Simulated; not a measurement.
# Mo: a changed input and its effect

System: Mo (Im-3m, 1 atom in the cell).
Method of the first run: DFT, PBE, plane waves, PAW, no spin polarisation (unnamed code).

The structure derives from an entry of the Crystallography Open Database. Text and figures count atoms from 1; the logs count them from 0 in places.

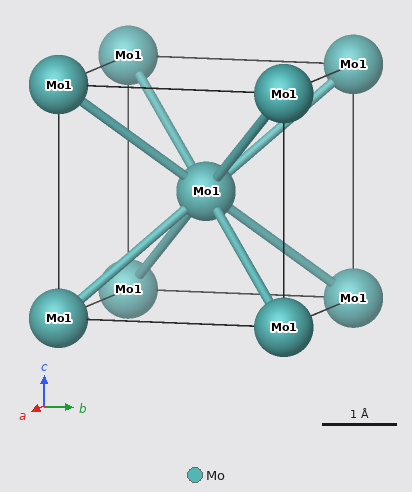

Fig. 1: The structure as given in the input (ball-and-stick view of the cell 2 times as large as that of the calculation, set on its symmetry axes, seen slightly off an axis; atoms are numbered from 1 in the order of the input). Near neighbours in the crystal (not all of them lie inside the picture): Mo has 8 Mo at 2.79 Å.

## Input, the first run
```yaml
crystal:
  lattice:
    - [-1.6112132687, 1.6112132687, 1.6112132687]
    - [1.6112132687, -1.6112132687, 1.6112132687]
    - [1.6112132687, 1.6112132687, -1.6112132687]
  atoms:
    - { symbol: Mo, position: [0.0, 0.0, 0.0] }
kpoints:
  mp_grid: { grid: [18, 18, 18] }
hamiltonian:
  xc: pbe
  pseudopotentials: { kind: paw, source: jth }
scf:
  occupations: { method: gaussian, width: 0.1 }
output:
  forces: true
  eigenvalues: true
  stress: true
```

Command:
```bash
dft run input.yaml --threads 1 --pin off --max-ram 2560MiB --backend cpu --events-out ev --progress --plain --runs-dir out
```

Hardware: 1 thread of Arm Neoverse V1, 24 GiB of memory available, shared host.

## Output, shortened to warnings, some set-up lines, iterations and results (the first run)
```
Warning: [file] the checks of this Mo dataset prove no rule for summing its radial tables, as where they were carried onto another mesh than they were made on, and Gregory's rule is taken, under which a leading mesh point left out moves its sums only by what lay on the interval it spanned. That does not make them correct, and they differ from Quantum ESPRESSO's on this file; a re-export a …
Basis set: ecut = 1800 eV, 2899 PW (Γ), exchange–correlation on 80×80×80 points (8 copies of the dense FFT grid, shifted against one another)
Symmetry: 48 space group operations
k-points: 195 of 5832
Initial density: superposition of atomic densities (chi_scale 0.1, normalization cell)
[...]
SCF iter   1: F=—  HF=-4951.969438 eV  |F-HF|=—  |Δ(HF+E_count)|=         —  Δρ=1.13e-1  dr2=2.33e0  ethr=3.10e-3  ⟨swp⟩=6.1  Hψ=15004  notcnv=0
SCF iter   2: F=—  HF=-4951.239659 eV  |F-HF|=—  |Δ(HF+E_count)|=   7.30e-1  Δρ=2.74e-2  dr2=4.38e-2  ethr=3.10e-3  ⟨swp⟩=2.6  Hψ=5779  notcnv=0  defer=15
SCF iter   3: F=—  HF=-4951.231286 eV  |F-HF|=—  |Δ(HF+E_count)|=   8.37e-3  Δρ=1.19e-2  dr2=8.71e-3  ethr=3.13e-4  ⟨swp⟩=1.9  Hψ=2744  notcnv=0  defer=15
SCF iter   4: F=—  HF=-4951.229746 eV  |F-HF|=—  |Δ(HF+E_count)|=   1.54e-3  Δρ=4.16e-4  dr2=1.01e-5  ethr=6.22e-5  ⟨swp⟩=1.0  Hψ=2130  notcnv=0  defer=15
SCF iter   5: F=—  HF=-4951.229790 eV  |F-HF|=—  |Δ(HF+E_count)|=   4.39e-5  Δρ=1.12e-4  dr2=4.29e-7  ethr=7.25e-8  ⟨swp⟩=2.2  Hψ=3613  notcnv=0  defer=15
SCF iter   6: F=-4951.229790 eV  HF=-4951.229790 eV  |F-HF|=6.25e-9  |Δ(HF+E_count)|=   1.58e-8  Δρ=1.77e-5  dr2=1.78e-8  ethr=7.14e-10  ⟨swp⟩=7.0  Hψ=12164  notcnv=0
SCF 1 converged in 6 iterations: F = -4951.229790 eV  dr2 = 1.78e-8
SCF converged after 6 iterations
Free energy (F): -4951.229790 eV
Harris-Foulkes:  -4951.229790 eV  (|F-HF|=6.25e-9)
Internal energy: -4951.226545 eV  (E = F + TS)
E sigma→0 (E₀):  -4951.228168 eV
Entropy (-TS):   -0.003245 eV (-3.245 meV/atom)
Fermi energy:    19.252172 eV
--- Per-component energies (eV) ---
  E_band       = -80.016752
  E_kinetic    = 259.817478
  E_local      = -958.922550  (includes V_loc(G=0)·N_el)
  E_nonlocal   = 449.770904
  E_hartree    = 291.915035
  E_xc         = -103.929207
  E_vxc        = -135.553432  (∫ρ·V_xc dr)
  E_paw        = -3296.184852  (= ΣΔE_a)
  E_vpaw       = -278.960655  (= ΣTr[D̂ρ^β])
  E_aug_tail   = 0.000016  (compensation charges beyond the density's cutoff)
  E_ewald      = -1593.693369
  E_smearing   = -0.003245  (= −TS)
  E_closure    = 0.000000  (closes the sum)
  Σ components = -4951.229790   (vs F -4951.229790, Δ=0.00e0)
--- Forces (eV/Å), atoms counted from 1 ---
  atom   1  Mo    -0.00000000    -0.00000000     0.00000000
  max |Σ_I F_I| component: 1.59e-32 eV/Å
--- Stress (GPa, compression-positive) ---
      -13.085596       0.000000       0.000000
       -0.000000     -13.085596      -0.000000
        0.000000      -0.000000     -13.085596
  P = ⅓ Tr σ = -13.0856 GPa (-130.856 kbar)
```

The input of the second run differs as follows (lines with − go, lines with + come):
```diff
+basis:
+  ecutwfc: 420
-  pseudopotentials: { kind: paw, source: jth }
```

Predict how the results change.

The total energies belong to different models, so their difference says nothing on which is more stable or more accurate. The pressure goes from −13.09 to −13.33 GPa. The number of SCF iterations is the same. The plane waves at Γ go from 2899 to 321. On the same kind of shared host the second run took about 0.21 times as long.

## Output, shortened to warnings, some set-up lines, iterations and results (the second run)
```
Basis set: ecut = 420 eV, 321 PW (Γ), exchange–correlation on 40×40×40 points (8 copies of the dense FFT grid, shifted against one another)
Symmetry: 48 space group operations
k-points: 195 of 5832
Initial density: superposition of atomic densities (neutral atoms: chi_scale 0, normalization atom), corrected by the library's trained network
[...]
SCF iter   1: F=—  HF=-4955.979830 eV  |F-HF|=—  |Δ(HF+E_count)|=         —  Δρ=1.97e-3  dr2=4.79e-4  ethr=1.77e-3  ⟨swp⟩=5.0  Hψ=12386  notcnv=0
SCF iter   2: F=—  HF=-4955.979854 eV  |F-HF|=—  |Δ(HF+E_count)|=   2.33e-5  Δρ=9.96e-4  dr2=6.54e-5  ethr=3.42e-6  ⟨swp⟩=2.6  Hψ=5094  notcnv=0
SCF iter   3: F=—  HF=-4955.979874 eV  |F-HF|=—  |Δ(HF+E_count)|=   2.05e-5  Δρ=2.97e-4  dr2=7.87e-6  ethr=4.67e-7  ⟨swp⟩=2.5  Hψ=3492  notcnv=0
SCF iter   4: F=—  HF=-4955.979878 eV  |F-HF|=—  |Δ(HF+E_count)|=   3.34e-6  Δρ=5.01e-5  dr2=1.43e-7  ethr=5.62e-8  ⟨swp⟩=2.2  Hψ=2889  notcnv=0
SCF iter   5: F=-4955.979878 eV  HF=-4955.979878 eV  |F-HF|=2.40e-8  |Δ(HF+E_count)|=   2.34e-8  Δρ=2.10e-5  dr2=3.15e-8  ethr=1.02e-9  ⟨swp⟩=2.0  Hψ=3496  notcnv=0
SCF iter   6: F=-4955.979878 eV  HF=-4955.979878 eV  |F-HF|=2.22e-9  |Δ(HF+E_count)|=   1.17e-8  Δρ=7.00e-6  dr2=3.01e-9  ethr=2.25e-10  ⟨swp⟩=2.2  Hψ=7599  notcnv=0
SCF 1 converged in 6 iterations: F = -4955.979878 eV  dr2 = 3.01e-9
SCF converged after 6 iterations
Free energy (F): -4955.979878 eV
Harris-Foulkes:  -4955.979878 eV  (|F-HF|=2.22e-9)
Internal energy: -4955.976635 eV  (E = F + TS)
E sigma→0 (E₀):  -4955.978256 eV
Entropy (-TS):   -0.003243 eV (-3.243 meV/atom)
Fermi energy:    19.490988 eV
--- Per-component energies (eV) ---
  E_band       = -76.603368
  E_kinetic    = 438.162235
  E_local      = -832.573901  (includes V_loc(G=0)·N_el)
  E_nonlocal   = 142.249506
  E_hartree    = 273.444504
  E_xc         = -182.630843
  E_vxc        = -227.844940  (∫ρ·V_xc dr)
  E_paw        = -3200.934808  (= ΣΔE_a)
  E_vpaw       = -143.484056  (= ΣTr[D̂ρ^β])
  E_aug_tail   = 0.000041  (compensation charges beyond the density's cutoff)
  E_ewald      = -1593.693369
  E_smearing   = -0.003243  (= −TS)
  E_closure    = -0.000000  (closes the sum)
  Σ components = -4955.979878   (vs F -4955.979878, Δ=0.00e0)
--- Forces (eV/Å), atoms counted from 1 ---
  atom   1  Mo    -0.00000000     0.00000000    -0.00000000
  max |Σ_I F_I| component: 8.01e-32 eV/Å
--- Stress (GPa, compression-positive) ---
      -13.334167       0.000000      -0.000000
       -0.000000     -13.334167       0.000000
        0.000000      -0.000000     -13.334167
  P = ⅓ Tr σ = -13.3342 GPa (-133.342 kbar)
```

## The two runs side by side

```tsv
quantity	the first run	the second run
outcome	converged	converged
free energy per atom (eV)	−4951.2298	−4955.9799
energy per atom, smearing taken to zero (eV)	−4951.2282	−4955.9783
gap on the mesh (eV)	0.00	0.00
pressure (GPa)	−13.09	−13.33
largest force (eV/Å)	0.000	0.000
SCF iterations	6	6
irreducible k-points	195	195
plane waves at Γ	2899	321
wall time (shared host)	12 s	2.6 s
```

For the first run: The cell is under a tension of 13.1 GPa at this level, so it is not at its equilibrium volume. For the second run: The cell is under a tension of 13.3 GPa at this level, so it is not at its equilibrium volume.
